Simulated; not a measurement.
# Single-point calculation, with input and output: MoP$_{4}$

The run: single-point calculation of MoP$_{4}$ (P2, 20 atoms in the cell). Method and program: DFT r2SCAN, scalar-relativistic, plane waves, PAW, no spin polarisation.

The structure derives from an entry of the Crystallography Open Database. It belongs to a series of runs on one base structure; here: the crystal opened by +3.00 A across the cut. Figures and captions count atoms from 1; the log counts them from 0 in places.

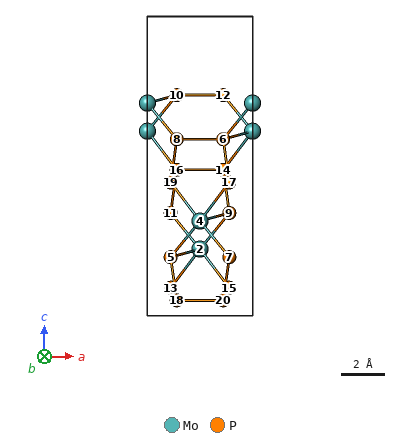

Figure 1. The structure (ball-and-stick view of the cell of the calculation, along the b axis; atoms are numbered from 1 in the order of the input). An atom can appear more than once, as a periodic image.

**Input**
```yaml
crystal:
  lattice:
    - [-5.3243198926, 0.0, 0.0122944543]
    - [2.0685014704, 0.0, -5.4836371914]
    - [0.0, -14.1666605406, 0.0]
  atoms:
    - { symbol: Mo, position: [1.0, 0.75, 0.6165093769] }
    - { symbol: Mo, position: [0.5, 0.75, 0.2223917756] }
    - { symbol: Mo, position: [1.0, 0.25, 0.7103269395] }
    - { symbol: Mo, position: [0.5, 0.25, 0.3162093383] }
    - { symbol: P, position: [0.2207381397, 0.3163926547, 0.1954952099] }
    - { symbol: P, position: [0.7207381397, 0.3163926547, 0.5896128112] }
    - { symbol: P, position: [0.7792618603, 0.1836073453, 0.1954952099] }
    - { symbol: P, position: [0.2792618603, 0.1836073453, 0.5896128112] }
    - { symbol: P, position: [0.7792618603, 0.6836073453, 0.343105904] }
    - { symbol: P, position: [0.2792618603, 0.6836073453, 0.7372235053] }
    - { symbol: P, position: [0.2207381397, 0.8163926547, 0.343105904] }
    - { symbol: P, position: [0.7207381397, 0.8163926547, 0.7372235053] }
    - { symbol: P, position: [0.222051125, 0.8110052141, 0.0934710697] }
    - { symbol: P, position: [0.722051125, 0.8110052141, 0.487588671] }
    - { symbol: P, position: [0.777948875, 0.6889947859, 0.0934710697] }
    - { symbol: P, position: [0.277948875, 0.6889947859, 0.487588671] }
    - { symbol: P, position: [0.777948875, 0.1889947859, 0.4451300442] }
    - { symbol: P, position: [0.277948875, 0.1889947859, 0.0510124429] }
    - { symbol: P, position: [0.222051125, 0.3110052141, 0.4451300442] }
    - { symbol: P, position: [0.722051125, 0.3110052141, 0.0510124429] }
basis:
  ecutwfc: 500
kpoints:
  mp_grid: { grid: [8, 7, 4] }
hamiltonian:
  xc: r2scan
scf:
  occupations: { method: gaussian, width: 0.15 }
output:
  forces: true
  stress: true
  eigenvalues: true
  write_density: true
  write_potential: true
  elf: true
  volumetric_format: npy
```

Run as:
```bash
dft run input.yaml --threads 2 --pin off --max-ram 5120MiB --backend cpu --events-out ev --progress --plain --runs-dir out
```

**What the program printed**
```
Engine: dft, x86_64-unknown-linux-gnu
Pseudopotentials: kind: paw
Pseudopotential: Mo, paw, valence charge 14, recommended cutoff 500 eV (meta_gga), Mo.paw
Pseudopotential: P, paw, valence charge 5, recommended cutoff 500 eV (meta_gga), P.paw
Functional definition: r2SCAN
  parameter k0 = 0.174
  parameter k1 = 0.065
  parameter a1 = 4.9479
  exchange = r2scan_x(k0 = k0, k1 = k1, a1 = a1)
  correlation = r2scan_c
Crystal: 20 atoms, lattice volume = 413.259 Å³
Basis set: ecut = 500 eV, 10521 PW (Γ), exchange–correlation on 160×180×432 points (64 copies of the dense FFT grid, shifted against one another)
Bands: 88, of which v1, the nominal top of the filled ones, is band 68 counted from 1 (67 counted from 0)
Symmetry: 2 space group operations
Space group: P2 (ITA 3), of the structure as read, at distance tolerance 7.4e-5 Å
k-points: 87 of 224 (time reversal used)
Non-local potential: Mo, projectors of the file, l = 0: 3, l = 1: 2, l = 2: 2, l = 3: 1
Non-local potential: P, projectors of the file, l = 0: 2, l = 1: 2, l = 2: 2
PAW form: soft (Blöchl's): semilocal exchange-correlation on the pseudo side does not see the compensation charge
PAW frozen core: Mo, regenerated for the run's functional (the file was generated under x = pbe(κ = 0.804, μ = 0.2195149727645171), c = pbe(β = 0.06672455060314922))
PAW frozen core: P, regenerated for the run's functional (the file was generated under x = pbe(κ = 0.804, μ = 0.2195149727645171), c = pbe(β = 0.06672455060314922))
PAW one-centre angular grid: Mo, 590 points (default); XC on 160 Gauss nodes
PAW one-centre angular grid: P, 302 points (default); XC on 160 Gauss nodes
Initial density: superposition of atomic densities (neutral atoms: chi_scale 0, normalization atom), corrected by the library's trained network
Initial wavefunctions: pseudopotential atomic-orbital guess
Functional: x = r2scan, c = r2scan; τ floored in thin density (d = 2e-4 eV/Å³)
SCF iter   1: F=—  HF=-32019.459538 eV  |F-HF|=—  |Δ(HF+E_count)|=         —  Δρ=1.09e-2  dr2=4.23e0  dr2_τ=2.39e-1  ethr=1.77e-3  ⟨swp⟩=8.1  Hψ=40274  notcnv=0
preconditioner: auto → LDOS  [metal: Δε(μ)=0.010 eV  Ē_g=8.174 eV  σ=0.150 eV  W_gap=0.04  n_scr=80 (ndim 8)  ℏωp=18.6 eV  f_vac=0.119  D(μ)=5.98/eV (n_scr^D=32)  β→1.0]
SCF iter   2: F=—  HF=-32019.566642 eV  |F-HF|=—  |Δ(HF+E_count)|=   1.07e-1  Δρ=7.85e-3  dr2=1.64e0  dr2_τ=7.50e-2  ethr=1.77e-3  ⟨swp⟩=3.1  Hψ=12403  notcnv=0  defer=1022
SCF iter   3: F=—  HF=-32019.455571 eV  |F-HF|=—  |Δ(HF+E_count)|=   1.11e-1  Δρ=2.51e-3  dr2=1.21e-1  dr2_τ=4.80e-3  ethr=1.21e-3  ⟨swp⟩=2.0  Hψ=9153  notcnv=0  defer=1018
SCF iter   4: F=—  HF=-32019.448246 eV  |F-HF|=—  |Δ(HF+E_count)|=   7.32e-3  Δρ=8.75e-4  dr2=9.05e-3  dr2_τ=3.58e-4  ethr=8.93e-5  ⟨swp⟩=1.7  Hψ=9354  notcnv=0  defer=981
SCF iter   5: F=—  HF=-32019.447650 eV  |F-HF|=—  |Δ(HF+E_count)|=   5.97e-4  Δρ=3.07e-4  dr2=1.75e-3  dr2_τ=4.54e-5  ethr=6.65e-6  ⟨swp⟩=2.0  Hψ=9936  notcnv=0  defer=981
SCF iter   6: F=—  HF=-32019.447560 eV  |F-HF|=—  |Δ(HF+E_count)|=   8.96e-5  Δρ=1.30e-4  dr2=2.09e-4  dr2_τ=3.56e-6  ethr=1.29e-6  ⟨swp⟩=2.2  Hψ=9339  notcnv=0  defer=981
SCF iter   7: F=—  HF=-32019.447547 eV  |F-HF|=—  |Δ(HF+E_count)|=   1.35e-5  Δρ=3.95e-5  dr2=2.12e-5  dr2_τ=1.26e-6  ethr=1.54e-7  ⟨swp⟩=2.1  Hψ=10076  notcnv=0  defer=981
SCF iter   8: F=—  HF=-32019.447549 eV  |F-HF|=—  |Δ(HF+E_count)|=   2.11e-6  Δρ=1.42e-5  dr2=2.30e-6  dr2_τ=2.14e-7  ethr=1.56e-8  ⟨swp⟩=2.0  Hψ=10247  notcnv=0  defer=984
SCF iter   9: F=—  HF=-32019.447549 eV  |F-HF|=—  |Δ(HF+E_count)|=   1.79e-8  Δρ=4.74e-6  dr2=1.96e-7  dr2_τ=6.97e-9  ethr=1.69e-9  ⟨swp⟩=2.0  Hψ=10141  notcnv=0  defer=984
SCF iter  10: F=-32019.447549 eV  HF=-32019.447549 eV  |F-HF|=2.79e-9  |Δ(HF+E_count)|=   2.54e-8  Δρ=1.52e-6  dr2=1.54e-8  dr2_τ=1.61e-9  ethr=7.35e-11  ⟨swp⟩=20.8  Hψ=68811  notcnv=0
SCF 1 converged in 10 iterations: F = -32019.447549 eV  dr2 = 1.54e-8
  greatest PAW one-centre occupation: 0.996 electrons in one spin orbital (limit 2), on the Mo atom at site 1 (counted from 0), in its partial waves of l = 0
```

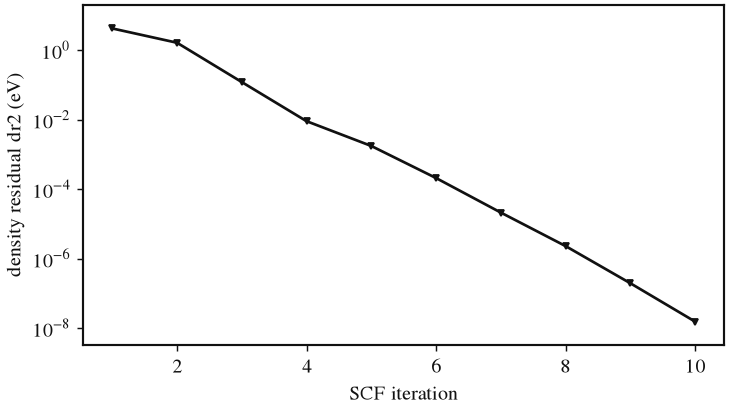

Figure 2. Convergence of the self-consistent field: density residual dr2 against the SCF iteration. The residual falls at every step.

```
SCF converged after 10 iterations
Free energy (F): -32019.447549 eV
Harris-Foulkes:  -32019.447549 eV  (|F-HF|=2.79e-9)
Internal energy: -32019.364254 eV  (E = F + TS)
E sigma→0 (E₀):  -32019.405901 eV
Entropy (-TS):   -0.083295 eV (-4.165 meV/atom)
Fermi energy:    7.804988 eV
--- Per-component energies (eV) ---
  E_band       = -912.111970
  E_kinetic    = 2895.434913
  E_local      = -13210.458930  (includes V_loc(G=0)·N_el)
  E_nonlocal   = 1100.048798
  E_hartree    = 5481.233818
  E_xc         = -1650.396056
  E_vxc        = -2072.014908  (∫ρ·V_xc dr)
  E_paw        = -22081.906900  (= ΣΔE_a)
  E_vpaw       = -704.436195  (= ΣTr[D̂ρ^β])
  E_aug_tail   = 0.000021  (compensation charges beyond the density's cutoff)
  E_vtau       = 116.844358  (kinetic-family band-sum trace: ∫τ·v_τ [+ j·A + Jᵃ·Aᵃ] dr)
  E_ewald      = -4550.981629
  E_core_change = -2.338289  (= ΣΔE_core)
  E_smearing   = -0.083295  (= −TS)
  E_closure    = -0.000000  (closes the sum)
  Σ components = -32019.447549   (vs F -32019.447549, Δ=0.00e0)
--- Forces (eV/Å), atoms counted from 1 ---
  atom   1  Mo    -0.00000000    -0.92136768    -0.00000000
  atom   2  Mo     0.00000000     0.32157895     0.00000000
  atom   3  Mo     0.00000000     2.32729796     0.00000000
  atom   4  Mo     0.00000000    -1.05163575     0.00000000
  atom   5  P     -0.00327994     0.06898517    -0.05779885
  atom   6  P     -1.00941711    -1.11433043    -0.18455359
  atom   7  P      0.00327994     0.06898517     0.05779885
  atom   8  P      1.00941711    -1.11433043     0.18455359
  atom   9  P      0.06353867     0.13868175     0.19843952
  atom  10  P     -1.10361297     0.09814575     0.89607201
  atom  11  P     -0.06353867     0.13868175    -0.19843952
  atom  12  P      1.10361297     0.09814575    -0.89607201
  atom  13  P      1.25088737     0.16717296    -0.36788649
  atom  14  P     -0.04358234     0.11333506     0.05869414
  atom  15  P     -1.25088737     0.16717296     0.36788649
  atom  16  P      0.04358234     0.11333506    -0.05869414
  atom  17  P      0.16847589     0.25700940    -0.02266630
  atom  18  P     -0.67937797    -0.06694079     0.32959001
  atom  19  P     -0.16847589     0.25700940     0.02266630
  atom  20  P      0.67937797    -0.06694079    -0.32959001
  max |Σ_I F_I| component: 8.78e-6 eV/Å
--- Stress (GPa, compression-positive) ---
       -0.250969       0.000000      -0.050046
        0.000000      -1.556059       0.000000
       -0.050046       0.000000      -3.202747
  P = ⅓ Tr σ = -1.6699 GPa (-16.699 kbar)
--- Band table (eV; the first three rows and the last of 87) ---
  k-point 0: bands = ["-55.0756", "-54.9984", "-54.7771", "-54.5911", "-28.6547", "-28.5826", "-28.4582", "-28.4136", "-28.3532", "-28.2958", "-28.2823", "-28.2350", "-28.1057", "-28.0699", "-28.0154", "-27.9440", "-8.7370", "-7.1930", "-6.3572", "-4.8733", "-4.7840", "-4.5042", "-4.3969", "-3.9117", "-3.3452", "-3.0957", "-2.8063", "-1.9240", "-1.4830", "-0.6632", "-0.0792", "0.0220", "0.9759", "1.0901", "1.2989", "1.4784", "1.6972", "1.9195", "2.2975", "2.6941", "2.7338", "2.8602", "3.0066", "3.0432", "3.4813", "3.8657", "3.9840", "4.2053", "4.2729", "4.3941", "4.5249", "4.6437", "4.7246", "5.0631", "5.2761", "5.3600", "5.3777", "5.8876", "6.2436", "6.3145", "6.4781", "6.6468", "6.9991", "7.2428", "7.3900", "7.4063", "7.5364", "7.7262", "7.8554", "8.4102", "8.5553", "8.6856", "9.0358", "9.3428", "9.3634", "9.8152", "9.9848", "10.1507", "10.4102", "10.6378", "10.7787", "10.8526", "10.9323", "11.2793", "11.5716", "11.6612", "11.7270", "11.8205"]
  k-point 1: bands = ["-55.0756", "-54.9984", "-54.7771", "-54.5911", "-28.6547", "-28.5826", "-28.4582", "-28.4136", "-28.3532", "-28.2958", "-28.2822", "-28.2350", "-28.1057", "-28.0699", "-28.0154", "-27.9440", "-8.7370", "-7.1931", "-6.3570", "-4.8733", "-4.7825", "-4.5040", "-4.4002", "-3.9105", "-3.3452", "-3.0957", "-2.8061", "-1.9241", "-1.4831", "-0.6632", "-0.0791", "0.0222", "0.9757", "1.0896", "1.3009", "1.4784", "1.6974", "1.9172", "2.2993", "2.6986", "2.7335", "2.8556", "3.0033", "3.0426", "3.4808", "3.8641", "3.9503", "4.2226", "4.2720", "4.3949", "4.5287", "4.6467", "4.7599", "5.0676", "5.2744", "5.3580", "5.4030", "5.8858", "6.1653", "6.3140", "6.4822", "6.6561", "6.9994", "7.2482", "7.3975", "7.4175", "7.5373", "7.7347", "7.8162", "8.4152", "8.5741", "8.6815", "9.0344", "9.3443", "9.3616", "9.8227", "10.0195", "10.1329", "10.3781", "10.6520", "10.7726", "10.8553", "10.9566", "11.2850", "11.5772", "11.6344", "11.7611", "11.7922"]
  k-point 2: bands = ["-55.0756", "-54.9984", "-54.7771", "-54.5911", "-28.6547", "-28.5826", "-28.4582", "-28.4136", "-28.3532", "-28.2958", "-28.2822", "-28.2350", "-28.1057", "-28.0699", "-28.0154", "-27.9440", "-8.7370", "-7.1932", "-6.3569", "-4.8733", "-4.7809", "-4.5037", "-4.4035", "-3.9093", "-3.3452", "-3.0957", "-2.8058", "-1.9241", "-1.4831", "-0.6632", "-0.0790", "0.0223", "0.9755", "1.0890", "1.3029", "1.4783", "1.6977", "1.9148", "2.3012", "2.7034", "2.7333", "2.8506", "2.9999", "3.0420", "3.4803", "3.8626", "3.9227", "4.2336", "4.2711", "4.3959", "4.5324", "4.6497", "4.7964", "5.0709", "5.2732", "5.3560", "5.4341", "5.8841", "6.0854", "6.3134", "6.4859", "6.6627", "6.9999", "7.2523", "7.3886", "7.4473", "7.5380", "7.7432", "7.7763", "8.4201", "8.5909", "8.6774", "9.0330", "9.3458", "9.3603", "9.8309", "10.0607", "10.1146", "10.3399", "10.6674", "10.7702", "10.8571", "10.9755", "11.2933", "11.5819", "11.6005", "11.7688", "11.8015"]
  k-point 86: bands = ["-55.0746", "-54.9994", "-54.7767", "-54.5915", "-28.6205", "-28.5839", "-28.5036", "-28.4032", "-28.3500", "-28.3004", "-28.2430", "-28.2374", "-28.1267", "-28.0956", "-28.0018", "-27.9470", "-7.9338", "-6.4426", "-6.3884", "-6.3349", "-5.6169", "-5.3778", "-4.3544", "-3.7684", "-3.6350", "-2.7823", "-2.0692", "-1.9657", "-1.7604", "-1.3057", "-1.1132", "-0.5555", "1.4499", "1.8806", "1.9721", "2.2509", "2.5294", "2.6479", "2.8642", "3.0046", "3.1167", "3.1923", "3.3862", "3.6656", "3.9018", "3.9940", "4.1771", "4.2887", "4.4893", "4.6968", "4.8143", "5.1097", "5.1171", "5.1648", "5.1769", "5.3538", "5.5231", "5.6346", "6.1391", "6.2621", "6.3057", "6.4398", "6.5422", "6.7289", "6.8068", "6.8720", "7.3656", "7.4581", "7.5958", "8.0952", "8.5844", "9.0155", "9.1965", "9.2976", "9.4904", "9.5401", "9.6641", "9.8592", "9.9802", "10.0951", "10.4782", "10.5679", "10.7240", "10.8453", "10.9797", "11.2404", "11.3595", "11.4368"]
```

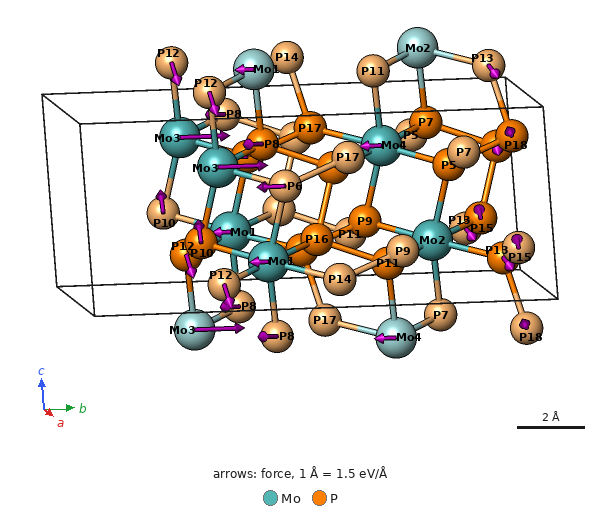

Figure 3. Forces on the atoms as pink arrows (ball-and-stick view of the cell of the calculation, set on other vectors, seen slightly off an axis; neighbours outside the cell are drawn fainter; atoms are numbered from 1 in the order of the input); the smallest are left out. The largest act on Mo3 (2.33 eV/Å); P6, P8 (1.51 eV/Å); P10, P12 (1.42 eV/Å); P13, P15 (1.31 eV/Å), among others. The geometry is not a stationary point of this energy.

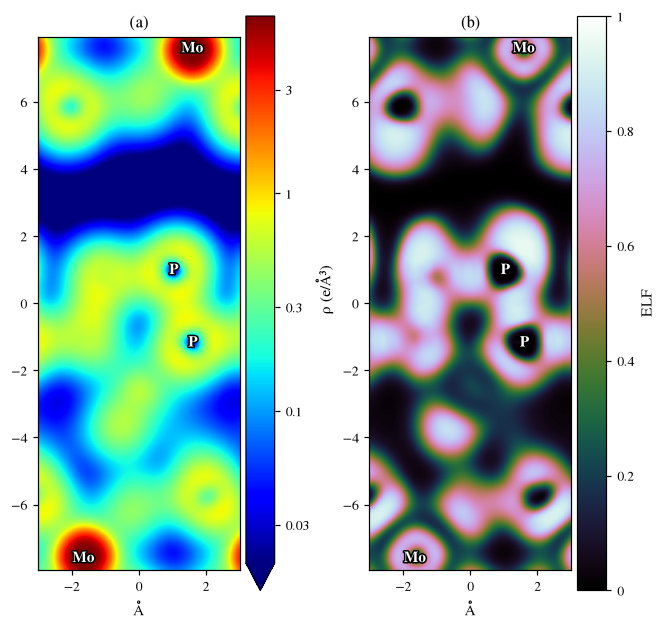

Figure 4. (a) valence charge density (pseudo); (b) electron localisation function on the (011̄) plane of the conventional cell. Atoms in the plane: Mo and P. Away from the nuclei the density in this plane falls to 0.003 e/Å³ at its lowest. The strong features right at Mo lie inside the PAW spheres (semicore, d or f shells) and say nothing about bonding. Core electrons are frozen (PAW), so the fields are smoothed inside the atomic spheres.

**Key numbers**

- outcome: converged
- space group (tolerance 0.01 Å): P2 (3)
- electrons treated: 136
- free energy: −32019.4475 eV
- Fermi energy: 7.805 eV
- gap on the k-point mesh: none (metallic)
- pressure: −1.67 GPa
- largest force (length of the vector): 2.327 eV/Å
- hardware: 2 threads of Oxide Virtual Turin-like (Zen 5), 32 GiB of memory available, shared host
- wall time: 4.8 min (CPU time 9.6 min)
- peak memory: 3.3 GiB
